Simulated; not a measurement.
A periodic structure is given below.

```
CELL_PARAMETERS angstrom
4.93711 0.00000 0.00000
0.00000 9.42500 0.00000
-1.15839 0.00000 4.72065
ATOMIC_POSITIONS crystal
Li 0.50000 0.15232 0.50000
Li 0.00000 0.34768 0.50000
Nb 0.50000 0.34301 0.00000
Nb 0.00000 0.15699 0.00000
O 0.78951 0.00000 0.78553
O 0.21049 0.00000 0.21447
O 0.24471 0.20330 0.75925
O 0.75529 0.20330 0.24075
O 0.25529 0.29670 0.24075
O 0.74471 0.29670 0.75925
Li 0.00000 0.65232 0.50000
Li 0.50000 0.84768 0.50000
Nb 0.00000 0.84301 0.00000
Nb 0.50000 0.65699 0.00000
O 0.28951 0.50000 0.78553
O 0.71049 0.50000 0.21447
O 0.74471 0.70330 0.75925
O 0.25529 0.70330 0.24075
O 0.75529 0.79670 0.24075
O 0.24471 0.79670 0.75925
```

What does this file describe?

Answer. Formula: LiNbO3. The atoms follow space group C2/m (No. 12); the Bravais lattice is base-centred monoclinic. Cell content 4 Li, 4 Nb, 12 O; Z = 4.

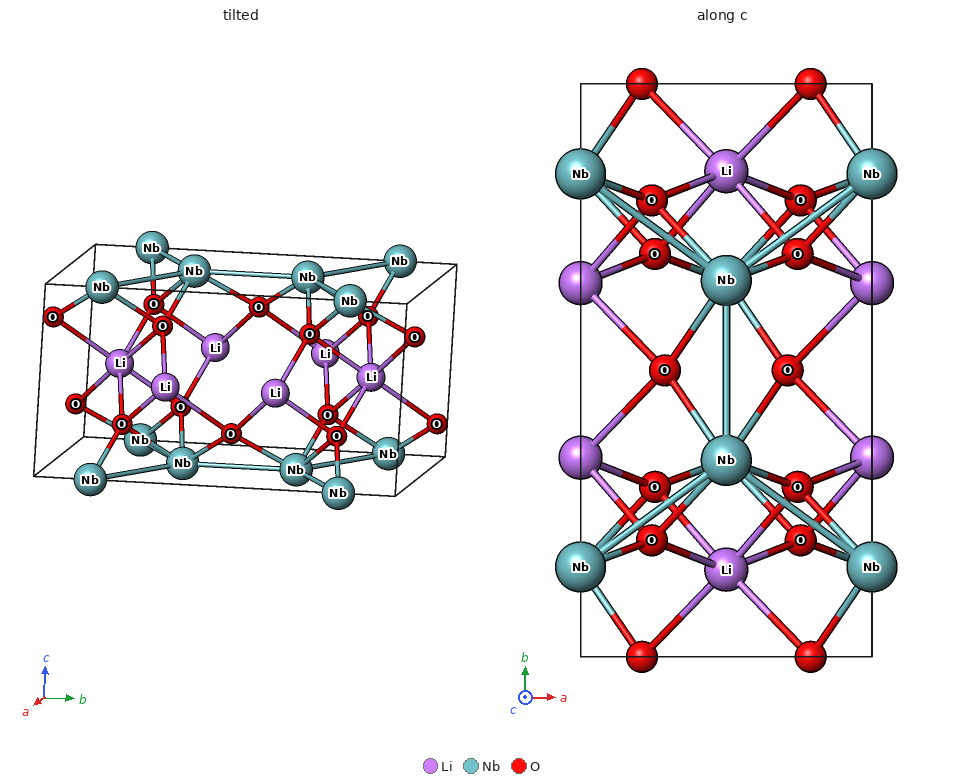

View slightly off an axis and along the c axis, drawn as a ball-and-stick model. The frame is the conventional unit cell; atoms at its boundary are shown with their periodic copies.

Its origin is a structure listed in the Materials Project. The cell was then strained or its atoms displaced on purpose. It was set up as input for a calculation with the program.

Run time: the r2SCAN fixed-volume relaxation behind this (10 atoms in its input) was stopped at its time limit after 2.6 min of wall time on 2 threads of Intel Xeon Platinum 8375C (Ice Lake), with a peak memory of 0.88 GiB. The command was `dft run input.yaml --threads 2 --pin off --max-ram 5120MiB --backend cpu --events-out ev --progress --plain --runs-dir out`. The host was shared, and the program was a development build.
